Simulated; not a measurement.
## Electronic structure of SiO2 in real space

Input

```
crystal:
  lattice:
    - [-3.6216524029, 3.6216524029, 6.1070231435]
    - [3.6216524029, -3.6216524029, 6.1070231435]
    - [3.6216524029, 3.6216524029, -6.1070231435]
  atoms:
    - { symbol: Si, position: [0.0, 0.0, 0.0] }
    - { symbol: Si, position: [0.7878825046, 0.9936423258, 0.2057598211] }
    - { symbol: Si, position: [0.0063576742, 0.2121174954, 0.7942401789] }
    - { symbol: Si, position: [0.4178773165, 0.2121174954, 0.2057598211] }
    - { symbol: Si, position: [0.7878825046, 0.5821226835, 0.7942401789] }
    - { symbol: O, position: [0.2613350846, 0.0786699407, 0.1826651439] }
    - { symbol: O, position: [0.9213300593, 0.1039952033, 0.1826651439] }
    - { symbol: O, position: [0.9213300593, 0.7386649154, 0.8173348561] }
    - { symbol: O, position: [0.8960047967, 0.0786699407, 0.8173348561] }
    - { symbol: O, position: [0.7328777446, 0.7328777446, 0.0] }
    - { symbol: O, position: [0.2671222554, 0.2671222554, 0.0] }
    - { symbol: O, position: [0.5658820006, 0.0658820006, 0.1317640013] }
    - { symbol: O, position: [0.9341179994, 0.0658820006, 0.5] }
    - { symbol: O, position: [0.5658820006, 0.4341179994, 0.5] }
    - { symbol: O, position: [0.9341179994, 0.4341179994, 0.8682359987] }
kpoints:
  mp_grid: { grid: [4, 4, 4] }
hamiltonian:
  xc: r2scan
scf:
  occupations: { method: fermi_dirac, width: 0.02 }
relax:
  f_tol: 0.005
  cell: {}
output:
  write_density: true
  write_potential: true
  elf: true
  volumetric_format: npy
```

Below, planes, directions and counts refer to the conventional cell (a = 7.19 Å, b = 7.19 Å, c = 12.13 Å, α = 90.00°, β = 90.00°, γ = 90.00°).

The fields are those of the run's last geometry, not of the input's.

Space group I-4m2; a cell that goes back to a database of computed crystals (as listed there, or changed since), not necessarily the ambient phase; started from the database structure prototype, which need not be the ambient phase.

Computed with DFT, r2SCAN, plane waves, PAW.

In a PAW calculation such maps are meaningful between the atoms, not at the nuclei.

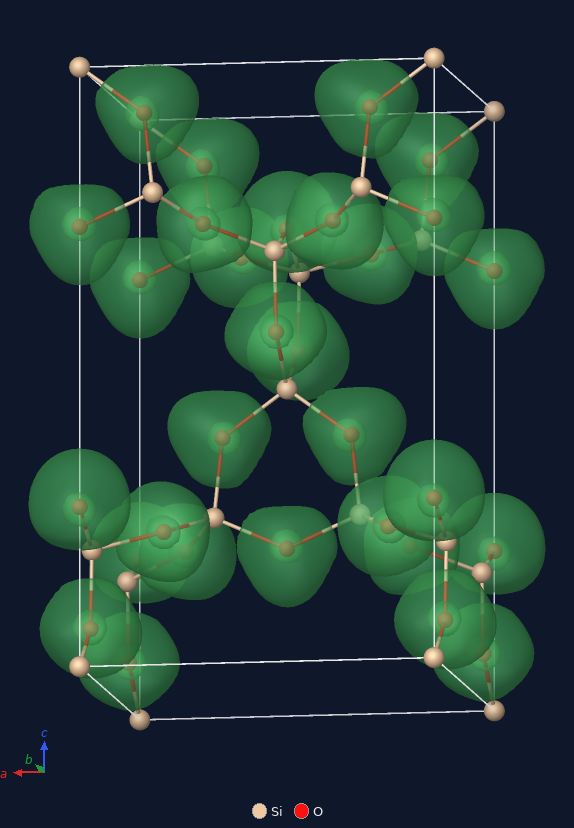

Figure 1. Isosurface of the electron localisation function at 0.65 (green), seen at an oblique angle. Core shells and regions of very low density are left out. Sticks mark near contacts.

Q: Describe the localisation domains.

A: The surface consists of 20 regions on O in which the atom's valence shell and bonds are merged, counted in one cell of 30 atoms. Any copies at cell faces, edges or corners count once. Profiles from the grid: Si–O (1.61 Å): the ELF peaks at about 0.85 between the atoms: a short, strongly polar bond.

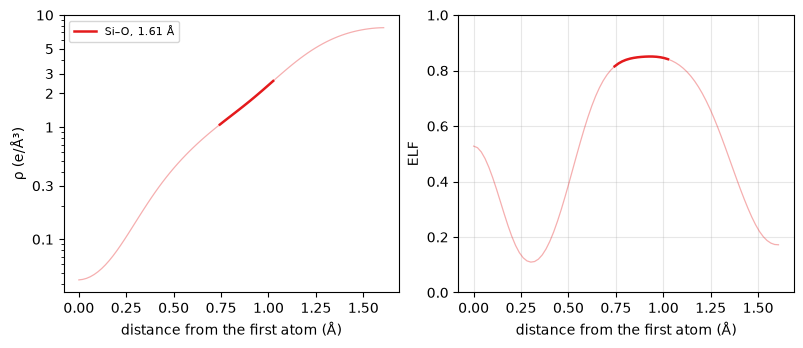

Figure 2. Valence pseudo-density and ELF along straight lines between neighbouring atoms. Thin, pale parts lie inside the atomic spheres.

Q: What can be read from the curves?

A: Si–O (1.61 Å): ρ is about 1.3 e/Å³ halfway; the ELF peaks at about 0.85 between the atoms: a short, strongly polar bond.

Q: Does the calculation give a band gap?

A: It is gapped, with a Kohn–Sham gap of 6.6 eV on the k-point mesh (the band edges may lie off the mesh, which would make the gap smaller).

Timing: the r2SCAN relaxation behind this (15 atoms in its input) took 18 s of wall time on one NVIDIA H100 GPU, with 2 threads of AMD EPYC 7R13 (Zen 3). The host was shared, and the program was a development build.
